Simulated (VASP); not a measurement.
# Single-point calculation of MoTe2 (part 2 of 2)

Continued. System: MoTe2 (P-3m1, 12 atoms in the cell). Method: Kohn-Sham DFT of a periodic cell, PBE with D3(BJ), VASP PAW PBE potentials, recommended, no spin polarisation (VASP 6.6.1); cutoff 520 eV, 6×6×1 k-mesh, Gaussian smearing of 0.1 eV. The structure derives from a Materials Project entry.

Parts of OUTCAR, continued
```
 k-point     3 :       0.3333   -0.0000    0.0000
  band No.  band energies     occupation
      1     -56.5718      2.00000
      2     -56.5718      2.00000
      3     -56.5687      2.00000
      4     -56.5687      2.00000
      5     -30.7133      2.00000
      6     -30.7133      2.00000
      7     -30.7104      2.00000
      8     -30.7104      2.00000
      9     -30.7051      2.00000
     10     -30.7051      2.00000
     11     -30.7021      2.00000
     12     -30.7021      2.00000
     13     -30.6477      2.00000
     14     -30.6477      2.00000
     15     -30.6448      2.00000
     16     -30.6448      2.00000
     17      -7.2288      2.00000
     18      -7.1970      2.00000
     19      -7.1565      2.00000
     20      -7.1249      2.00000
     21      -6.6783      2.00000
     22      -6.6292      2.00000
     23      -6.5783      2.00000
     24      -6.5440      2.00000
     25      -0.4270      2.00000
     26      -0.3611      2.00000
     27      -0.2853      2.00000
     28      -0.2342      2.00000
     29       0.3158      2.00000
     30       0.3246      2.00000
     31       0.3450      2.00000
     32       0.5033      2.00000
     33       0.5378      2.00000
     34       0.6631      2.00000
     35       0.7764      2.00000
     36       0.8547      2.00000
     37       2.0546      2.00000
     38       2.0666      2.00000
     39       2.0804      2.00000
     40       2.0901      2.00000
     41       2.5007      2.00000
     42       2.6188      2.00000
     43       2.7735      2.00000
     44       2.9143      2.00000
     45       3.1130      2.00000
     46       3.1674      2.00000
     47       3.2044      2.00000
     48       3.2219      2.00000
     49       3.3296      2.00000
     50       3.3492      2.00000
     51       3.3711      2.00000
     52       3.3866      2.00000
     53       5.4425      0.00000
     54       5.5450      0.00000
     55       5.6839      0.00000
     56       5.7709      0.00000
     57       5.8027      0.00000
     58       5.8188      0.00000
     59       5.8411      0.00000
     60       5.8699      0.00000
     61       6.5051      0.00000
     62       6.7123      0.00000
     63       6.9967      0.00000
     64       7.2627      0.00000

 k-point     4 :       0.5000    0.0000    0.0000
  band No.  band energies     occupation
      1     -56.5697      2.00000
      2     -56.5697      2.00000
      3     -56.5667      2.00000
      4     -56.5667      2.00000
      5     -30.7414      2.00000
      6     -30.7414      2.00000
      7     -30.7386      2.00000
      8     -30.7386      2.00000
      9     -30.6987      2.00000
     10     -30.6987      2.00000
     11     -30.6957      2.00000
     12     -30.6957      2.00000
     13     -30.6544      2.00000
     14     -30.6544      2.00000
     15     -30.6515      2.00000
     16     -30.6515      2.00000
     17      -6.5689      2.00000
     18      -6.5504      2.00000
     19      -6.5284      2.00000
     20      -6.5136      2.00000
     21      -6.2388      2.00000
     22      -6.2160      2.00000
     23      -6.1941      2.00000
     24      -6.1818      2.00000
     25      -1.3129      2.00000
     26      -1.2703      2.00000
     27      -1.2207      2.00000
     28      -1.1858      2.00000
     29      -0.4166      2.00000
     30      -0.3984      2.00000
     31      -0.3698      2.00000
     32      -0.3548      2.00000
     33       0.6077      2.00000
     34       0.7277      2.00000
     35       0.8600      2.00000
     36       0.9553      2.00000
     37       1.7700      2.00000
     38       1.7834      2.00000
     39       1.7988      2.00000
     40       1.8098      2.00000
     41       2.4712      2.00000
     42       2.4966      2.00000
     43       2.5312      2.00000
     44       2.5488      2.00000
     45       3.3500      2.00000
     46       3.3624      2.00000
     47       3.3747      2.00000
     48       3.3752      2.00000
     49       3.6794      2.00000
     50       3.7173      2.00000
     51       3.7611      2.00000
     52       3.7931      2.00000
     53       5.4604      0.00000
     54       5.4698      0.00000
     55       5.4806      0.00000
     56       5.4880      0.00000
     57       5.7382      0.00000
     58       5.7946      0.00000
     59       5.8574      0.00000
     60       5.9022      0.00000
     61       7.0020      0.00000
     62       7.1960      0.00000
     63       7.4813      0.00000
     64       7.8528      0.00000

 k-point     5 :       0.1667    0.1667    0.0000
  band No.  band energies     occupation
      1     -56.5728      2.00000
      2     -56.5728      2.00000
      3     -56.5698      2.00000
      4     -56.5698      2.00000
      5     -30.7083      2.00000
      6     -30.7083      2.00000
      7     -30.7053      2.00000
      8     -30.7053      2.00000
      9     -30.6938      2.00000
     10     -30.6938      2.00000
     11     -30.6909      2.00000
     12     -30.6909      2.00000
     13     -30.6497      2.00000
     14     -30.6497      2.00000
     15     -30.6468      2.00000
     16     -30.6468      2.00000
     17      -7.4989      2.00000
     18      -7.4644      2.00000
     19      -7.4204      2.00000
     20      -7.3858      2.00000
     21      -6.8617      2.00000
     22      -6.8060      2.00000
     23      -6.7473      2.00000
     24      -6.7071      2.00000
     25      -0.2564      2.00000
     26      -0.1197      2.00000
     27       0.0603      2.00000
     28       0.2025      2.00000
     29       0.7303      2.00000
     30       0.7334      2.00000
     31       0.7543      2.00000
     32       0.8263      2.00000
     33       1.0107      2.00000
     34       1.1399      2.00000
     35       1.2006      2.00000
     36       1.2156      2.00000
     37       1.5242      2.00000
     38       1.6131      2.00000
     39       1.7241      2.00000
     40       1.7994      2.00000
     41       2.5974      2.00000
     42       2.6015      2.00000
     43       2.6066      2.00000
     44       2.6067      2.00000
     45       3.1972      2.00000
     46       3.2510      2.00000
     47       3.3389      2.00000
     48       3.4366      2.00000
     49       3.4820      2.00000
     50       3.5201      2.00000
     51       3.5372      2.00000
     52       3.5472      2.00000
     53       5.2360      0.00000
     54       5.3580      0.00000
     55       5.5156      0.00000
     56       5.6683      0.00000
     57       5.8495      0.00000
     58       5.8883      0.00000
     59       5.9063      0.00000
     60       5.9719      0.00000
     61       5.9896      0.00000
     62       6.1733      0.00000
     63       6.3075      0.00000
     64       6.4085      0.00000

 k-point     6 :       0.3333    0.1667    0.0000
  band No.  band energies     occupation
      1     -56.5697      2.00000
      2     -56.5697      2.00000
      3     -56.5667      2.00000
      4     -56.5667      2.00000
      5     -30.7273      2.00000
      6     -30.7273      2.00000
      7     -30.7244      2.00000
      8     -30.7244      2.00000
      9     -30.6987      2.00000
     10     -30.6987      2.00000
     11     -30.6958      2.00000
     12     -30.6958      2.00000
     13     -30.6687      2.00000
     14     -30.6687      2.00000
     15     -30.6658      2.00000
     16     -30.6658      2.00000
     17      -6.6171      2.00000
     18      -6.5953      2.00000
     19      -6.5686      2.00000
     20      -6.5493      2.00000
     21      -6.2584      2.00000
     22      -6.2286      2.00000
     23      -6.1993      2.00000
     24      -6.1813      2.00000
     25      -0.7691      2.00000
     26      -0.7326      2.00000
     27      -0.6924      2.00000
     28      -0.6673      2.00000
     29      -0.1414      2.00000
     30      -0.1301      2.00000
     31      -0.1129      2.00000
     32      -0.1065      2.00000
     33       0.7096      2.00000
     34       0.7948      2.00000
     35       0.9071      2.00000
     36       1.0105      2.00000
     37       1.3290      2.00000
     38       1.4155      2.00000
     39       1.4824      2.00000
     40       1.5120      2.00000
     41       1.9522      2.00000
     42       1.9996      2.00000
     43       2.0489      2.00000
     44       2.0808      2.00000
     45       2.6192      2.00000
     46       2.6464      2.00000
     47       2.6940      2.00000
     48       2.7368      2.00000
     49       3.7416      2.00000
     50       3.7690      2.00000
     51       3.7987      2.00000
     52       3.8187      2.00000
     53       5.3940      0.00000
     54       5.4816      0.00000
     55       5.5729      0.00000
     56       5.6229      0.00000
     57       5.7643      0.00000
     58       5.7953      0.00000
     59       5.8652      0.00000
     60       5.9712      0.00000
     61       6.2773      0.00000
     62       6.4395      0.00000
     63       6.6078      0.00000
     64       6.7324      0.00000

 k-point     7 :       0.3333    0.3333    0.0000
  band No.  band energies     occupation
      1     -56.5687      2.00000
      2     -56.5687      2.00000
      3     -56.5657      2.00000
      4     -56.5657      2.00000
      5     -30.7146      2.00000
      6     -30.7146      2.00000
      7     -30.7117      2.00000
      8     -30.7117      2.00000
      9     -30.6990      2.00000
     10     -30.6990      2.00000
     11     -30.6961      2.00000
     12     -30.6961      2.00000
     13     -30.6956      2.00000
     14     -30.6956      2.00000
     15     -30.6926      2.00000
     16     -30.6926      2.00000
     17      -6.2532      2.00000
     18      -6.2532      2.00000
     19      -6.2461      2.00000
     20      -6.2461      2.00000
     21      -5.9972      2.00000
     22      -5.9972      2.00000
     23      -5.9883      2.00000
     24      -5.9883      2.00000
     25      -0.4128      2.00000
     26      -0.3815      2.00000
     27      -0.3420      2.00000
     28      -0.3108      2.00000
     29      -0.2357      2.00000
     30      -0.2357      2.00000
     31      -0.2192      2.00000
     32      -0.2192      2.00000
     33       0.2697      2.00000
     34       0.3188      2.00000
     35       0.3720      2.00000
     36       0.4094      2.00000
     37       0.9773      2.00000
     38       0.9773      2.00000
     39       1.1033      2.00000
     40       1.1033      2.00000
     41       1.2589      2.00000
     42       1.2589      2.00000
     43       1.3876      2.00000
     44       1.3876      2.00000
     45       2.4117      2.00000
     46       2.4117      2.00000
     47       2.4437      2.00000
     48       2.4437      2.00000
     49       4.0285      2.00000
     50       4.0624      2.00000
     51       4.1049      2.00000
     52       4.1382      2.00000
     53       5.1360      0.00000
     54       5.1360      0.00000
     55       5.1385      0.00000
     56       5.1385      0.00000
     57       5.7523      0.00000
     58       5.9163      0.00000
     59       6.1216      0.00000
     60       6.2892      0.00000
     61       6.5598      0.00000
     62       6.5598      0.00000
     63       6.5938      0.00000
     64       6.5938      0.00000

------------------------ aborting loop because EDIFF is reached ----------------------------------------

 Edisp (eV)   -5.65867

 E8    (eV) :    -2.6456

  FORCE on cell =-STRESS in cart. coord.  units (eV):
  Direction    XX          YY          ZZ          XY          YZ          ZX
  --------------------------------------------------------------------------------------
  -------------------------------------------------------------------------------------
  Total      -4.95893    -4.95893    -1.38882     0.00000     0.00000    -0.00000
  in kB     -18.55130   -18.55130    -5.19555     0.00000     0.00000    -0.00000
  external pressure =      -14.10 kB  Pullay stress =        0.00 kB

 VOLUME and BASIS-vectors are now :
 -----------------------------------------------------------------------------
  energy-cutoff  :      520.00
  volume of cell :      428.28
      direct lattice vectors                 reciprocal lattice vectors
     3.561383195  0.000000000  0.000000000     0.280789779  0.162114054  0.000000000
    -1.780691598  3.084248320  0.000000000     0.000000000  0.324228109  0.000000000
     0.000000000  0.000000000 38.990268140     0.000000000  0.000000000  0.025647426

 POSITION                                       TOTAL-FORCE (eV/Angst)
 -----------------------------------------------------------------------------------
     -0.00000      2.05617     33.52848         0.000000      0.000000     -0.191055
     -0.00000      2.05617      9.21610        -0.000000      0.000000     -0.198654
      1.78069      1.02808     26.19276         0.000000      0.000000     -0.088650
      1.78069      1.02808      1.87863        -0.000000      0.000000     -0.183983
      1.78069      1.02808     29.77416         0.000000     -0.000000      0.198654
      1.78069      1.02808      5.46179        -0.000000     -0.000000      0.191055
     -0.00000      2.05617     37.11164         0.000000      0.000000      0.183983
     -0.00000      2.05617     12.79751        -0.000000      0.000000      0.088650
     -0.00000      2.05617     27.98183         0.000000      0.000000      0.054838
     -0.00000      2.05617      3.67059         0.000000     -0.000000     -0.008825
      1.78069      1.02808     35.31968        -0.000000      0.000000      0.008825
      1.78069      1.02808     11.00843        -0.000000      0.000000     -0.054838
 -----------------------------------------------------------------------------------
    total drift:                                0.000000     -0.000000      0.000000

  FREE ENERGIE OF THE ION-ELECTRON SYSTEM (eV)
  ---------------------------------------------------
  free  energy   TOTEN  =       -77.7669266807 eV

  energy  without entropy=      -77.7669266807  energy(sigma->0) =      -77.76692668
```

CONTCAR
```
Te2Mo
   1.00000000000000
     3.5613831953999999    0.0000000000000000    0.0000000000000000
    -1.7806915977000000    3.0842483197999999    0.0000000000000000
     0.0000000000000000    0.0000000000000000   38.9902681399999977
  Te              Mo
     8     4
Direct
     0.3333333300000021    0.6666666699999979    0.8599190799999974
     0.3333333300000021    0.6666666699999979    0.2363693300000023
     0.6666666699999979    0.3333333300000021    0.6717768299999989
     0.6666666699999979    0.3333333300000021    0.0481819099999967
     0.6666666699999979    0.3333333300000021    0.7636306699999977
     0.6666666699999979    0.3333333300000021    0.1400809200000026
     0.3333333300000021    0.6666666699999979    0.9518180900000033
     0.3333333300000021    0.6666666699999979    0.3282231700000011
     0.3333333300000021    0.6666666699999979    0.7176619999999971
     0.3333333300000021    0.6666666699999979    0.0941411599999995
     0.6666666699999979    0.3333333300000021    0.9058588400000005
     0.6666666699999979    0.3333333300000021    0.2823380000000029

  0.00000000E+00  0.00000000E+00  0.00000000E+00
  0.00000000E+00  0.00000000E+00  0.00000000E+00
  0.00000000E+00  0.00000000E+00  0.00000000E+00
  0.00000000E+00  0.00000000E+00  0.00000000E+00
  0.00000000E+00  0.00000000E+00  0.00000000E+00
  0.00000000E+00  0.00000000E+00  0.00000000E+00
  0.00000000E+00  0.00000000E+00  0.00000000E+00
  0.00000000E+00  0.00000000E+00  0.00000000E+00
  0.00000000E+00  0.00000000E+00  0.00000000E+00
  0.00000000E+00  0.00000000E+00  0.00000000E+00
  0.00000000E+00  0.00000000E+00  0.00000000E+00
  0.00000000E+00  0.00000000E+00  0.00000000E+00
```

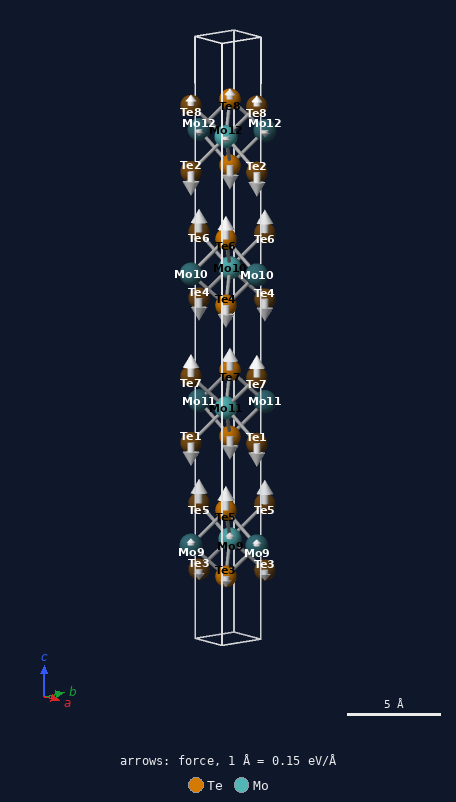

Figure 1. Forces on the atoms as white arrows (ball-and-stick view of the cell of the calculation, with the vacuum cut short, seen slightly off an axis; neighbours outside the cell are drawn fainter; atoms are numbered from 1 in the order of the input); the smallest are left out. The largest act on Te2, Te5 (0.20 eV/Å); Te1, Te6 (0.19 eV/Å); Te4, Te7 (0.18 eV/Å); Te3, Te8 (0.09 eV/Å). The geometry is not a stationary point of this energy.

The run was set up as follows.

INCAR
```
SYSTEM = Te2Mo
  PREC = Accurate
  ENCUT = 520
  EDIFF = 1E-7
  ISMEAR = 0
  SIGMA = 0.1
  LREAL = .FALSE.
  LASPH = .TRUE.
  NELM = 100
  ALGO = Fast
  ISIF = 2
  LWAVE = .FALSE.
  LCHARG = .FALSE.
  GGA = PE
  IVDW = 12
  NBANDS = 64
```

KPOINTS
```
Automatic mesh
0
G
  6 6 1
  0 0 0
```

POSCAR
```
Te2Mo
1.0
    3.5613831954      0.0000000000      0.0000000000
   -1.7806915977      3.0842483198      0.0000000000
    0.0000000000      0.0000000000     38.9902681400
Te Mo
8 4
Direct
    0.3333333300      0.6666666700      0.8599190800
    0.3333333300      0.6666666700      0.2363693300
    0.6666666700      0.3333333300      0.6717768300
    0.6666666700      0.3333333300      0.0481819100
    0.6666666700      0.3333333300      0.7636306700
    0.6666666700      0.3333333300      0.1400809200
    0.3333333300      0.6666666700      0.9518180900
    0.3333333300      0.6666666700      0.3282231700
    0.3333333300      0.6666666700      0.7176620000
    0.3333333300      0.6666666700      0.0941411600
    0.6666666700      0.3333333300      0.9058588400
    0.6666666700      0.3333333300      0.2823380000
```

Launch command:
```bash
cat potpaw_PBE.64/Te/POTCAR potpaw_PBE.64/Mo_sv/POTCAR > POTCAR
mpirun -np 1 vasp_std > vasp.out
```

Key numbers

- outcome: converged
- space group (tolerance 0.01 Å): P-3m1 (164)
- electrons treated: 104
- free energy: −77.7669 eV
- dispersion energy: −5.6587 eV
- Fermi energy: 4.622 eV
- gap on the k-point mesh: 0.99 eV
- pressure: −1.41 GPa
- largest force (length of the vector): 0.199 eV/Å
- hardware: 1 thread of Intel Xeon (Sapphire Rapids), 64 GiB of memory available, shared host
- wall time: 5.4 min
- peak memory: 0.57 GiB
